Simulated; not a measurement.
System: EuCd, space group Pm-3m (No. 221).

Starting cell:
```
CELL_PARAMETERS angstrom
3.91685 0.00000 0.00000
0.00000 3.91685 0.00000
0.00000 0.00000 3.91685
ATOMIC_POSITIONS crystal
Eu 0.50000 0.50000 0.50000
Cd 0.00000 0.00000 0.00000
```

Calculation: periodic Kohn-Sham DFT of a crystal at fixed atoms, scaled to the stated factor times the given cell; pressure positive in compression. Level: LDA, collinear spin. The state reached is ferromagnetic.

```tsv
setting	value
method	frozen-core PAW
relativity	scalar
k mesh	11×11×11
occupations	Fermi–Dirac
smearing width	0.05 eV
wave cutoff	420 eV
PAW set	soft_2
```

V(given) is 30.05 Å³/atom.

What does the calculation give for the pressure and cell moment against V/V(given)? The V/V(given) takes the values 0.950, 0.975, 1.000, 1.025, 1.050.

The pressure falls from −2.522 GPa at V/V(given) 0.950 to −4.955 GPa at 1.050. The cell moment rises from 7.018 μB at V/V(given) 0.950 to 7.040 μB at 1.050.

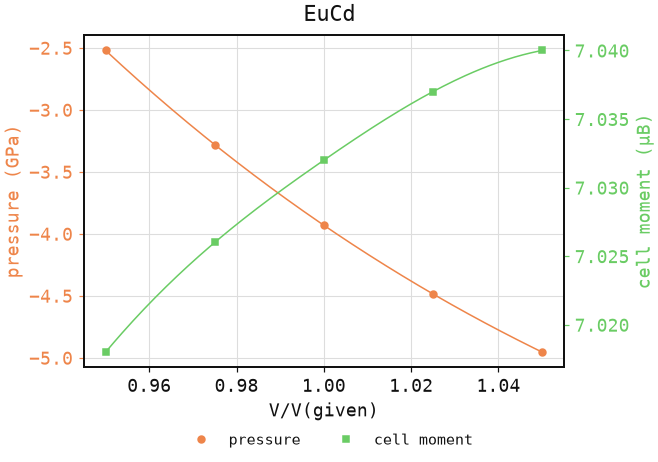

Caveats: PAW files made with PBE; no spin-orbit coupling on heavy atoms; open f shell, the state may not be the lowest; the volumes run don't bracket the minimum of the energy, so any equilibrium value is extrapolated.

Timing: 5 timed runs behind this (inputs of 2 atoms) took 18 to 32 s of wall time each (median 21 s), on one thread (processor not recorded). The program was a development build.
